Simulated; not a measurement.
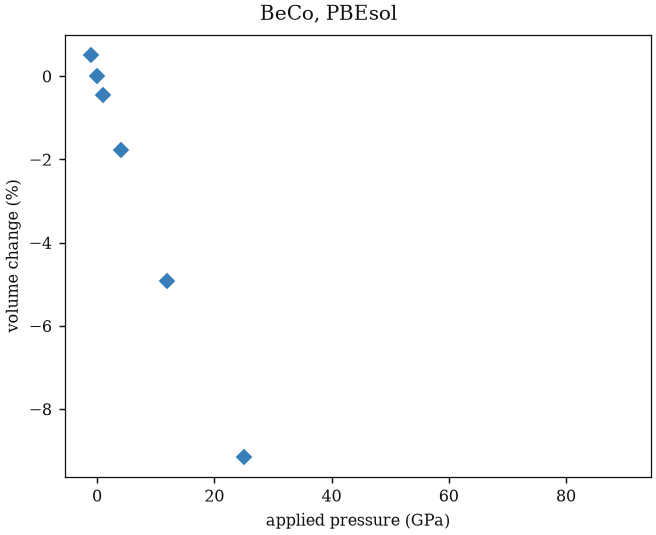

The figure shows the volume change against applied pressure for BeCo, space group Pm-3m (No. 221).

Cell as given: a = 2.566 Å, b = 2.566 Å, c = 2.566 Å, α = 90.00°, β = 90.00°, γ = 90.00°; 2 atoms.

How it was computed, with an electronic-structure code: volume, enthalpy and cell of a crystal along a series of hydrostatic pressures at zero temperature, keeping its symmetry; changes are against the given cell; the k mesh follows the cell and the gap; plane waves with PAW datasets, Γ-centred k mesh. Level: PBEsol, collinear spin.

wave cutoff 420 eV; occupations Gaussian; k mesh at zero pressure 16×16×16; smearing width at zero pressure 0.1 eV.

The points at applied pressure 50 GPa and 90 GPa are left out of the plot. What values does the calculation give there?

```json
{"applied pressure (GPa)": "50", "volume change (%)": "-15.32"}
{"applied pressure (GPa)": "90", "volume change (%)": "-22.20"}
```

Limits of the calculation: far from the equilibrium volume; starting moments lost.

Timing: 8 timed runs behind this (inputs of 2 atoms) took 15 to 39 s of wall time each (median 30 s), on one thread of Arm Neoverse V1. Among them: PBEsol cell relaxation, 22 s. The hosts were shared, and the program was a development build.
